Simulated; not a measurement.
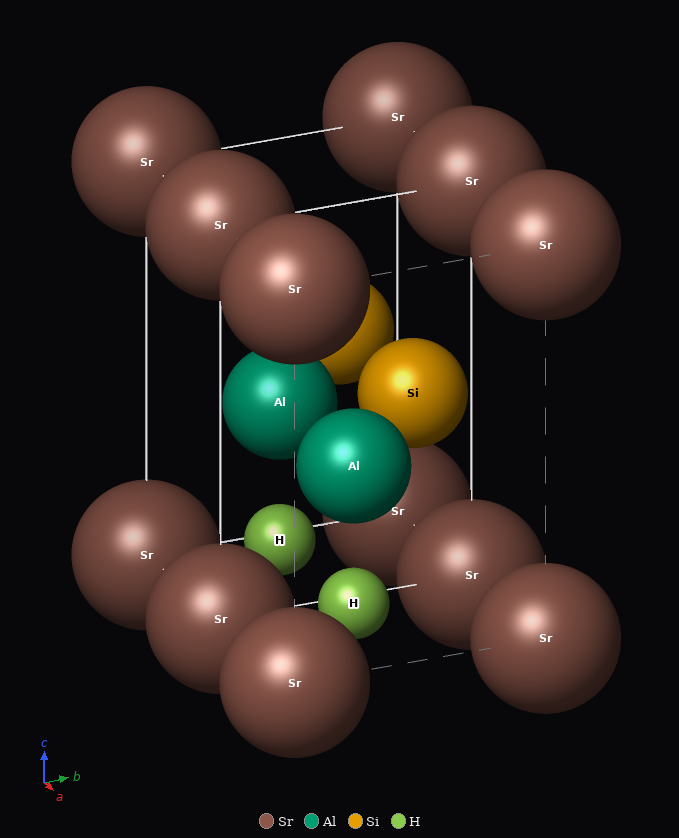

Shown here is a spheres-only view of the crystal, taken slightly off an axis. 2×1×1 cells are drawn; the solid outline is the conventional unit cell.

SrAlSiH, space group P3m1 (No. 156), a = 4.22 Å, b = 4.22 Å, c = 4.97 Å, α = 90.00°, β = 90.00°, γ = 120.00°.

Level of theory and settings: G0W0 on PBE, plane waves, PAW, a kinetic-energy cutoff of 420 eV, the zone sampled with 6×6×4 points, no spin polarisation.

> Classify it as metallic or gapped, with the value.

A semiconductor with a GW gap of 1.15 eV on the k-mesh; by the Kohn–Sham levels that the GW step starts from, with a gap of 0.67 eV, indirect; the smallest direct gap is 1.29 eV.

Provenance: a structure listed in the Materials Project. Earlier steps of the study may have refined or changed the cell and positions. The program was used for an electronic-structure calculation on it.

Cost: the run behind this (4 atoms in its input) took 6 min (wall time) on 2 threads of Arm Neoverse V1, with a peak memory of 0.7 GiB. The host was shared, and the program was a development build.
